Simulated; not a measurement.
Run report: HfB$_{2}$, field-gradient calculation

HfB$_{2}$ (P6/mmm, 3 atoms in the cell), computed with DFT, PBEsol, all-electron PAW with datasets made for the crystal, scalar-relativistic, no spin polarisation.

The structure derives from an entry of the Crystallography Open Database. Its volume is 0.98 times that of the source entry. It belongs to a series of runs on one base structure; here: volume scaled by 0.98, crystal datasets. Figures and captions count atoms from 1; the log counts them from 0 in places.

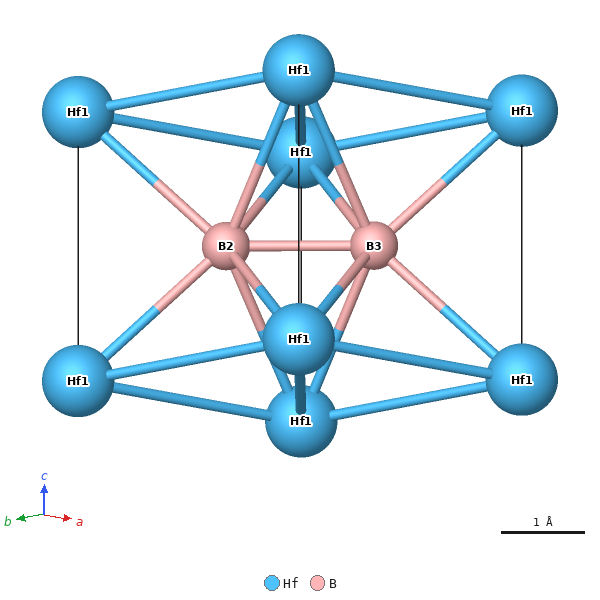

The structure (ball-and-stick view of the cell of the calculation, seen at an oblique angle; atoms are numbered from 1 in the order of the input). An atom can appear more than once, as a periodic image. Near neighbours in the periodic cell (some may lie outside the picture): Hf has 12 B at 2.50 Å and 6 Hf at 3.12 Å; B has 3 B at 1.80 Å and 6 Hf at 2.50 Å.

## The input
```yaml
crystal:
  lattice:
    - [3.1189256393, 0.0, 0.0]
    - [-1.5594628197, 2.7010688362, 0.0]
    - [0.0, 0.0, 3.4566435916]
  atoms:
    - { symbol: Hf, position: [0.0, 0.0, 0.0] }
    - { symbol: B, position: [0.3333333333, 0.6666666667, 0.5] }
    - { symbol: B, position: [0.6666666667, 0.3333333333, 0.5] }
kpoints:
  mp_grid: { grid: [15, 15, 12] }
scf:
  occupations: { method: fermi_dirac, width: 0.03 }
hamiltonian:
  xc: pbesol
  pseudopotentials: { kind: all_electron, datasets: crystal }
output:
  forces: true
  stress: true
  eigenvalues: true
  efg: { contact_densities: true }
```

Launch command:
```bash
dft run input.yaml --threads 1 --pin off --max-ram 4096MiB --backend cpu --events-out ev --progress --plain --runs-dir out
```

## The program's output
```
hamiltonian.pseudopotentials.datasets: crystal makes datasets for this crystal and solves the spheres of its atoms anew in each pass: cutoff 400.0 eV, the density's 1600.0 eV; recipe 7f76710ade9d.33, for an error of 0.50 meV an atom under PBE, 1.5 meV for the cell; an energy difference from a run of another recipe may be off by several times the error for the cell, under r2SCAN by more, where some 0.1 meV an atom stays at smaller errors; B in spheres of 0.900 Å, 3 of its electrons in bands; Hf in spheres of 1.376 Å, 26 of its electrons in bands
Hf: output.efg is read without spin–orbit coupling, which moves field gradients at and beside such atoms by some per cent and up to a factor of two; PAW files take it under magnetization.noncollinear and magnetization.spin_orbit
Engine: dft, aarch64-unknown-linux-gnu
Pseudopotentials: kind: all_electron
Pseudopotential: Hf, paw, valence charge 26, recommended cutoff 400 eV (normal), crystal/all_electron/pbesol/scalar/gaussian/Hf, Koelling and Harmon's equation, gaussian nucleus
Pseudopotential: B, paw, valence charge 3, recommended cutoff 400 eV (normal), crystal/all_electron/pbesol/scalar/gaussian/B, Koelling and Harmon's equation, gaussian nucleus
Functional definition: PBEsol
  exchange = pbesol_x
  correlation = pbesol_c
Crystal: 3 atoms, lattice volume = 29.120 Å³
Basis set: ecut = 400 eV, 539 PW (Γ), exchange–correlation on 48×48×48 points (8 copies of the dense FFT grid, shifted against one another)
Bands: 20, of which v1, the nominal top of the filled ones, is band 16 counted from 1 (15 counted from 0)
Symmetry: 24 space group operations
Space group: P6/mmm (ITA 191), of the structure as read, at distance tolerance 3.1e-5 Å
k-points: 189 of 2700
Non-local potential: Hf, projectors of the file, l = 0: 2, l = 1: 2, l = 2: 1, l = 3: 2
Non-local potential: B, projectors of the file, l = 0: 1, l = 1: 1
PAW form: soft (Blöchl's): semilocal exchange-correlation on the pseudo side does not see the compensation charge
PAW one-centre angular grid: Hf, 590 points (default); XC on its mesh's 1825 points in the sphere
PAW one-centre angular grid: B, 110 points (default); XC on its mesh's 1941 points in the sphere
Initial density: superposition of atomic densities (neutral atoms: chi_scale 0, normalization atom)
Initial wavefunctions: pseudopotential atomic-orbital guess
Functional: x = pbesol(κ = 0.804, μ = 0.12345679012345678), c = pbesol(β = 0.046)
iter 1 solved again at ethr=1.23e-2 eV; its pass at ethr=1.00e-1 eV (dr2=3.95e0 eV) is discarded
SCF iter   1: F=—  HF=-411477.026503 eV  |F-HF|=—  |Δ(HF+E_count)|=         —  Δρ=8.31e-2  dr2=3.81e0  ethr=1.23e-2  ⟨swp⟩=2.0  Hψ=19185  notcnv=0
preconditioner: auto → none  [insulator: Δε(μ)=0.071 eV  Ē_g=16.754 eV  σ=0.030 eV  W_gap=0.51  n_scr=8 (ndim 8)  ℏωp=37.7 eV  f_vac=0.000  D(μ)=0.21/eV (n_scr^D=0)  ε∞_Penn≈6.1]
SCF iter   2: F=—  HF=-411476.154650 eV  |F-HF|=—  |Δ(HF+E_count)|=   8.72e-1  Δρ=3.00e-2  dr2=4.12e-1  ethr=1.19e-2  ⟨swp⟩=4.1  Hψ=9719  notcnv=0  defer=5
iter 3 solved again at ethr=8.42e-5 eV; its pass at ethr=1.29e-3 eV (dr2=2.70e-2 eV) is discarded
SCF iter   3: F=—  HF=-411476.048612 eV  |F-HF|=—  |Δ(HF+E_count)|=   1.06e-1  Δρ=1.02e-2  dr2=2.78e-2  ethr=8.42e-5  ⟨swp⟩=2.3  Hψ=19245  notcnv=0  defer=30
SCF iter   4: F=—  HF=-411476.065892 eV  |F-HF|=—  |Δ(HF+E_count)|=   1.73e-2  Δρ=5.90e-3  dr2=1.37e-2  ethr=8.42e-5  ⟨swp⟩=2.8  Hψ=7792  notcnv=0  defer=15
SCF iter   5: F=—  HF=-411476.069860 eV  |F-HF|=—  |Δ(HF+E_count)|=   3.97e-3  Δρ=1.06e-3  dr2=1.93e-4  ethr=4.27e-5  ⟨swp⟩=3.3  Hψ=9097  notcnv=0  defer=3
SCF iter   6: F=—  HF=-411476.071355 eV  |F-HF|=—  |Δ(HF+E_count)|=   1.50e-3  Δρ=1.91e-4  dr2=1.07e-5  ethr=6.04e-7  ⟨swp⟩=3.0  Hψ=11556  notcnv=0  defer=1
SCF iter   7: F=—  HF=-411476.071280 eV  |F-HF|=—  |Δ(HF+E_count)|=   7.47e-5  Δρ=5.65e-5  dr2=1.06e-6  ethr=3.34e-8  ⟨swp⟩=3.0  Hψ=9569  notcnv=0  defer=2
SCF iter   8: F=-411476.071281 eV  HF=-411476.071281 eV  |F-HF|=1.51e-9  |Δ(HF+E_count)|=   4.31e-7  Δρ=4.72e-6  dr2=1.91e-9  ethr=3.32e-9  ⟨swp⟩=3.0  Hψ=7828  notcnv=0  defer=1
SCF 1 converged in 8 iterations: F = -411476.071281 eV  dr2 = 1.91e-9
  Residual-converged pass: ⟨swp⟩=3.6  Hψ=9326  notcnv=0  max |occ|·‖R‖ = 6.5e-6 eV (tolerance 6.5e-6 eV)  dr2=2.49e-9  dr2_onsite=5.71e-8  max |Δocc| = 1.2e-9
  greatest PAW one-centre occupation: 1.000 electrons in one spin orbital (limit 2), on the Hf atom at site 0 (counted from 0), in its partial waves of l = 3
SCF converged after 8 iterations
Free energy (F): -411476.071281 eV
Harris-Foulkes:  -411476.071281 eV  (|F-HF|=1.51e-9)
Internal energy: -411476.070572 eV  (E = F + TS)
E sigma→0 (E₀):  -411476.070926 eV
Entropy (-TS):   -0.000709 eV (-0.236 meV/atom)
Past the cutoff: the bands carry plane waves up to 1.75 times it, of which those up to 1.5 times it add -0.000238 eV an atom, each by itself; the spheres take 0.000152 eV an atom off the energy for waves past 1.75 times it
By the cutoff:   a pressure is off by up to 0.007 GPa (1.2 times the spheres' own share and the shells' term, over an atom's volume, and 0.004 GPa: a bound that held against runs at twice the plane waves)
Past the cutoffs: a stress includes 0.0005 GPa for waves and charges beyond them, in addition to the slope of what the spheres take
In the spheres:  the bands' charges fall short by 7.7e-7 e at most (sound up to 1e-3)
Fermi energy:    21.230610 eV
--- Per-component energies (eV) ---
  E_band       = 153.028147
  E_kinetic    = 334.586960
  E_local      = -4089.787709  (includes V_loc(G=0)·N_el)
  E_nonlocal   = -2174.933572
  E_hartree    = 2142.156845
  E_xc         = -143.828056
  E_vxc        = -187.416098  (∫ρ·V_xc dr)
  E_paw        = -419171.965706  (= ΣΔE_a)
  E_vpaw       = -14803.080571  (= ΣTr[D̂ρ^β])
  E_ewald      = -5161.645426
  E_smearing   = -0.000709  (= −TS)
  E_closure    = 16789.346092  (closes the sum)
  Σ components = -411476.071281   (vs F -411476.071281, Δ=0.00e0)
  The terms above E_closure are by the made datasets' own strengths, without shells solved beside the bands.
--- Forces (eV/Å), atoms counted from 1 ---
  atom   1  Hf     0.00000000     0.00000000     0.00000000
  atom   2  B     -0.00000000     0.00000000     0.00000000
  atom   3  B     -0.00000000    -0.00000000     0.00000000
  max |Σ_I F_I| component: 3.70e-17 eV/Å
--- Stress (GPa, compression-positive) ---
        1.516781      -0.000000       0.000000
       -0.000000       1.516781      -0.000000
        0.000000      -0.000000      -0.500512
  P = ⅓ Tr σ = 0.8444 GPa (8.444 kbar)
--- PAW observables at the nuclei: V_zz in 10²¹ V/m², potentials from the cell's mean, atoms counted from 1 ---
  atom   1  Hf V_zz =   +11.599655   η = 0.0000   by run symmetry: allowed
            electrostatic potential = -14182.191932 V   contact ρ = 7515502.864318 e/Å³
  atom   2  B  V_zz =    +0.089559   η = 0.0000   by run symmetry: allowed
            electrostatic potential = -335.775274 V   contact ρ = 481.301710 e/Å³
  atom   3  B  V_zz =    +0.089559   η = 0.0000   by run symmetry: allowed
            electrostatic potential = -335.775274 V   contact ρ = 481.301710 e/Å³
--- Band table (eV; the first three rows and the last of 189) ---
  k-point 0: bands = ["-40.4599", "-9.3527", "-8.8366", "-8.8366", "7.3736", "9.5619", "9.5777", "9.5961", "9.5961", "9.5981", "9.5981", "9.6955", "18.1043", "18.2578", "18.2578", "18.5088", "25.2717", "25.2717"]
  k-point 1: bands = ["-40.4593", "-9.3737", "-8.8351", "-8.8351", "7.4880", "9.5607", "9.5776", "9.5965", "9.5965", "9.5977", "9.5977", "9.6955", "17.2263", "18.3313", "18.3313", "19.3473", "24.4340", "24.4340"]
  k-point 2: bands = ["-40.4579", "-9.4303", "-8.8310", "-8.8310", "7.8193", "9.5578", "9.5775", "9.5921", "9.5921", "9.6019", "9.6019", "9.6956", "16.1400", "18.5485", "18.5485", "20.3402", "23.4178", "23.4178"]
  k-point 188: bands = ["-40.3915", "-9.4393", "-9.3688", "-9.3688", "9.5702", "9.5702", "9.5910", "9.5927", "9.5927", "9.6087", "9.6681", "12.0541", "12.0541", "15.6870", "18.0366", "18.0366", "25.7373", "26.7348"]
```

## Results in brief

- outcome: converged
- space group (tolerance 0.01 Å): P6/mmm (191)
- electrons in bands: 32
- free energy: −411476.0713 eV
- Fermi energy: 21.231 eV
- pressure: 0.84 GPa
- field gradient V_zz (10²¹ V/m²): Hf 11.60, B 0.0896, B 0.0896
- largest force (length of the vector): under 0.001 eV/Å
- hardware: 1 thread of Arm Neoverse V1, 24 GiB of memory available, shared host
- wall time: 30 s
- peak memory: 0.79 GiB

Warnings of the run: the field gradients leave out spin–orbit coupling. Spin–orbit coupling is left out, which matters for Hf.
